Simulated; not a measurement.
## Band-structure calculation of NaI (part 2 of 2)

The same run, continued: NaI (2 atoms in the cell); DFT, dielectric-dependent PBE0 (fraction 1/eps_inf of PBE), plane waves, PAW, no spin polarisation; cutoff 420 eV, 6×6×6 k-mesh, fixed occupations. The structure derives from an entry of the Crystallography Open Database. The geometry comes from this level: r2SCAN.

Geometry of the input (Å; fractional positions):
```
0.0000  3.2296  3.2296
3.2296  0.0000  3.2296
3.2296  3.2296  0.0000
Na 0.0000  0.0000  0.0000
I  0.5000  0.5000  0.5000
```

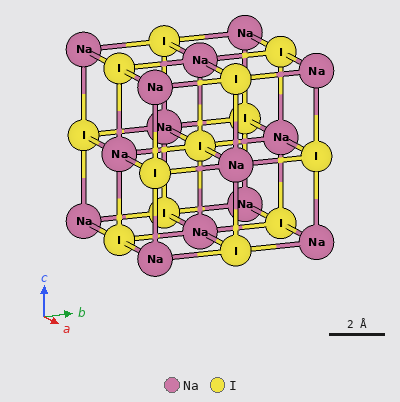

The structure as given in the input (ball-and-stick view of the cell 4 times as large as that of the calculation, set on its symmetry axes, seen slightly off an axis).

## File bands.tsv
```
# k_distance	band_0	band_1	band_2	band_3	band_4	band_5	band_6	band_7	band_8	band_9	band_10	band_11	band_12	band_13	band_14	band_15	band_16
# fermi_ev = 1.825131
# lock_threshold_ev = 1e-6
# [0, 0, 0] at k_distance = 0.000000
# [0.5, 0, 0.5] at k_distance = 0.972742
# [0.625, 0.25, 0.625] at k_distance = 1.316658
# [0.375, 0.375, 0.75] at k_distance = 1.912338
# [0.5, 0.5, 0.5] at k_distance = 2.508018
# [0.5, 0.25, 0.75] at k_distance = 3.195851
# levels_relative_to = fermi_ev
# free_energy_ev = -9006.929655
# largest_residual_norms_ev = 2.453e-4 7.765e-5 8.195e-5 4.452e-5 1.208e-4 8.654e-5 8.003e-4 8.028e-4 8.026e-4 2.771e-4 6.448e-4 1.134e-3 1.285e-3 1.190e-3 9.407e-4 1.890e-3 2.895e-3
0.000000	-55.343079	-45.862062	-45.862062	-45.858133	-45.858133	-45.858133	-25.195928	-25.195928	-25.195928	-12.201004	0.000000	0.000000	0.000000	5.676166	10.064405	10.064405	10.064405
0.972742	-55.342941	-45.861948	-45.861786	-45.858005	-45.857961	-45.857961	-25.200183	-25.197697	-25.197697	-11.728402	-2.162486	-0.846121	-0.846121	6.561937	7.471505	12.181367	13.724688
1.316658	-55.342948	-45.861931	-45.861829	-45.857996	-45.857994	-45.857939	-25.199462	-25.198822	-25.197076	-11.729740	-1.859420	-1.503081	-0.682704	7.281052	8.757245	10.902866	11.541183
1.912338	-55.342948	-45.861931	-45.861829	-45.857996	-45.857994	-45.857939	-25.199462	-25.198822	-25.197076	-11.729740	-1.859420	-1.503081	-0.682704	7.281052	8.757245	10.902866	11.541183
2.508018	-55.342986	-45.861939	-45.861939	-45.858051	-45.858051	-45.857903	-25.201341	-25.196066	-25.196066	-11.824579	-2.449911	-0.322574	-0.322574	7.060123	9.602501	9.602502	11.202704
3.195851	-55.342945	-45.861933	-45.861837	-45.857982	-45.857982	-45.857962	-25.198938	-25.198938	-25.197655	-11.718908	-1.594010	-1.594010	-1.032115	7.991282	9.574139	9.574139	10.148276
```

## File rho_z.tsv
```
# z_ang	rho[e/angstrom^3]
# format = dft-planar-average/11
# lattice	0.000000000	3.229626640	3.229626640
# lattice	3.229626640	0.000000000	3.229626640
# lattice	3.229626640	3.229626640	0.000000000
# sites	2
# site	11	0.000000000	0.000000000	0.000000000
# site	53	3.229626640	3.229626640	3.229626640
0.000000	6.500952e-1
0.142731	6.037356e-1
0.285461	4.817725e-1
0.428192	3.296972e-1
0.570923	2.010382e-1
0.713653	1.284950e-1
0.856384	1.082305e-1
0.999115	1.164713e-1
1.141845	1.378691e-1
1.284576	1.676344e-1
1.427307	2.093887e-1
1.570037	2.847675e-1
1.712768	4.138589e-1
1.855499	5.833910e-1
1.998230	7.515517e-1
2.140960	8.730905e-1
2.283691	9.170506e-1
2.426422	8.730905e-1
2.569152	7.515517e-1
2.711883	5.833910e-1
2.854614	4.138589e-1
2.997344	2.847675e-1
3.140075	2.093887e-1
3.282806	1.676344e-1
3.425536	1.378691e-1
3.568267	1.164713e-1
3.710998	1.082305e-1
3.853728	1.284950e-1
3.996459	2.010382e-1
4.139190	3.296972e-1
4.281920	4.817725e-1
4.424651	6.037356e-1
```

## File v_z.tsv
```
# z_ang	v_es[eV]	v_tot[eV]
# format = dft-planar-average/11
# xc	{"exchange":"pbe","correlation":"pbe","exx":{"coeff":0.2954985690582583,"omega":null}}
# density_cutoff_ev	1680
# datasets	Na=:simpson_from_first_knot:soft:fock:shift=0	I=:simpson_from_first_knot:soft:fock:shift=0
# lattice	0.000000000	3.229626640	3.229626640
# lattice	3.229626640	0.000000000	3.229626640
# lattice	3.229626640	3.229626640	0.000000000
# sites	2
# site	11	0.000000000	0.000000000	0.000000000
# site	53	3.229626640	3.229626640	3.229626640
0.000000	2.400594e0	-2.669988e0
0.142731	2.614728e0	-2.459714e0
0.285461	3.204821e0	-1.880645e0
0.428192	4.020957e0	-1.084703e0
0.570923	4.844332e0	-2.855651e-1
0.713653	5.455405e0	3.023829e-1
0.856384	5.715123e0	5.199890e-1
0.999115	5.587667e0	2.945292e-1
1.141845	5.154807e0	-3.127775e-1
1.284576	4.593233e0	-1.098842e0
1.427307	4.095107e0	-1.847002e0
1.570037	3.791555e0	-2.433688e0
1.712768	3.722601e0	-2.773373e0
1.855499	3.850649e0	-2.842849e0
1.998230	4.081333e0	-2.747077e0
2.140960	4.292234e0	-2.619783e0
2.283691	4.376665e0	-2.561797e0
2.426422	4.292234e0	-2.619783e0
2.569152	4.081333e0	-2.747077e0
2.711883	3.850649e0	-2.842849e0
2.854614	3.722601e0	-2.773373e0
2.997344	3.791555e0	-2.433688e0
3.140075	4.095107e0	-1.847002e0
3.282806	4.593233e0	-1.098842e0
3.425536	5.154807e0	-3.127775e-1
3.568267	5.587667e0	2.945292e-1
3.710998	5.715123e0	5.199890e-1
3.853728	5.455405e0	3.023829e-1
3.996459	4.844332e0	-2.855651e-1
4.139190	4.020957e0	-1.084703e0
4.281920	3.204821e0	-1.880645e0
4.424651	2.614728e0	-2.459714e0
```

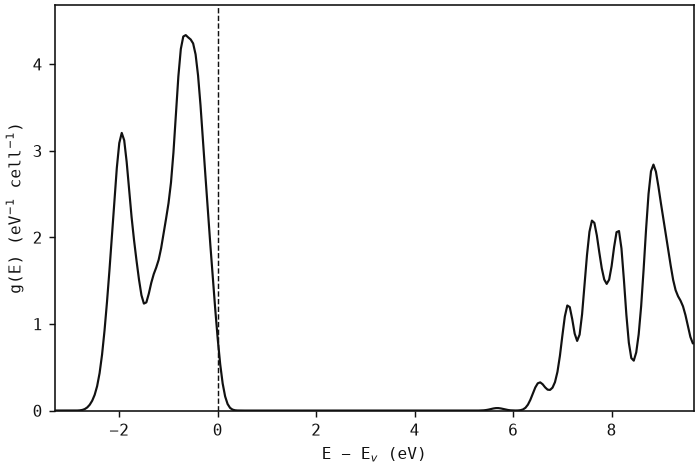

Density of states (the curve is built from the levels of the k mesh with Gaussians 0.3 eV wide, which also blur the band edges), with energies from the valence-band top. There is a gap of 5.68 eV on the k-point mesh. Small ripples come from the finite k-point mesh.

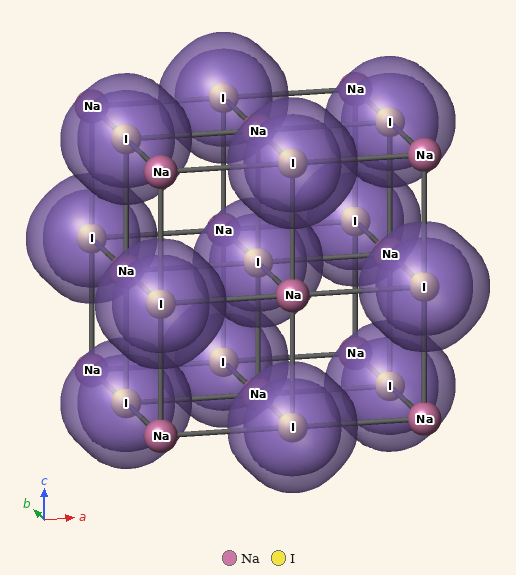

Isosurface of the electron localisation function at 0.75 (purple), seen slightly off an axis. Only the valence region is drawn (cores and ρ < 0.01 e/Å³ removed). Sticks mark near contacts. The outline is the cell set on symmetry axes. The fields are those of the smooth PAW valence density.

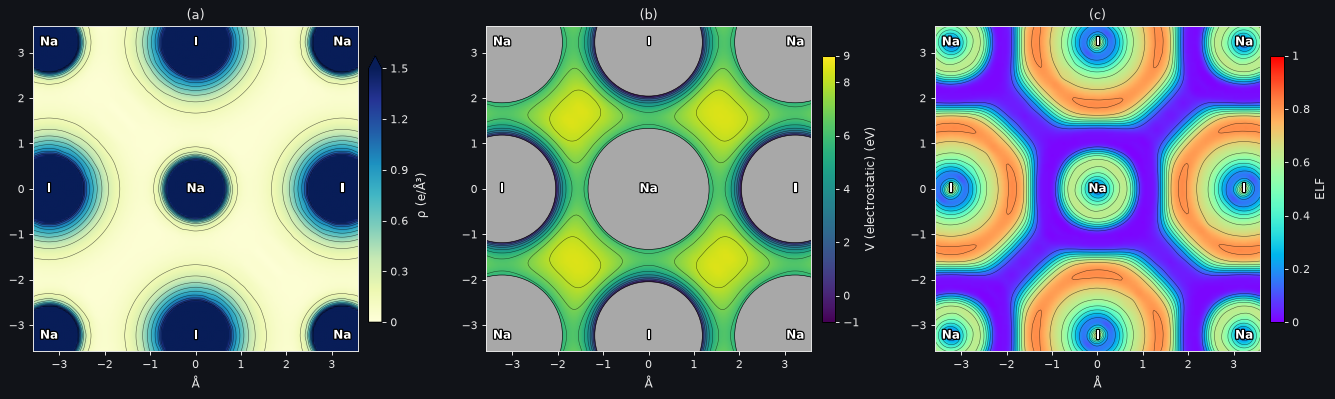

(a) valence electron density; (b) electrostatic potential energy of an electron; (c) electron localisation function on the (100) plane of the conventional cell. Grey discs, where drawn, cover atomic cores. Atoms in the plane: Na and I. Away from the nuclei the density in this plane falls to 0.02 e/Å³ at its lowest. The strong features right at Na lie inside the PAW spheres (semicore, d or f shells) and say nothing about bonding. Outside the cores the potential energy rises away from the atoms and is highest about 2.1 Å from the nearest atoms; outside the discs it spans about 9 eV, and its zero is arbitrary.

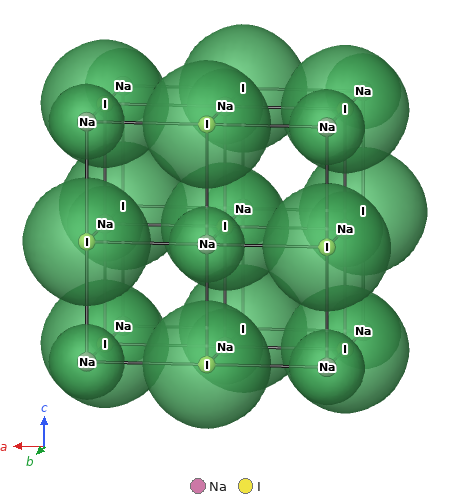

Isosurface of the valence pseudo-density at 0.1 e/Å³ (green), seen at an oblique angle. Sticks mark near contacts. The outline is the cell set on symmetry axes. At this value the density breaks into separate islands; it holds about 95 % of the electrons treated as valence (semicore included). It is pinched off along the Na–I (3.23 Å) contacts. On the grid the lowest density along these lines, outside the cores, is 0.06 e/Å³ (Na–I, 3.23 Å).

## Summary

- outcome: converged
- space group (tolerance 0.01 Å): Fm-3m (225)
- electrons treated: 26
- free energy: −9006.9297 eV
- Fermi energy: 1.825 eV
- gap on the k-point mesh: 5.68 eV
- pressure: 0.12 GPa
- largest force (length of the vector): under 0.001 eV/Å
- hardware: 2 threads of Arm Neoverse V2, 24 GiB of memory available, shared host
- wall time: 57 s (CPU time 1.8 min)
- peak memory: 1.7 GiB

Warnings of the run: the exchange loop's threshold is looser than advised for the stress; the SCF threshold is looser than advised for the printed stress. Spin-orbit coupling is left out, which matters for I.
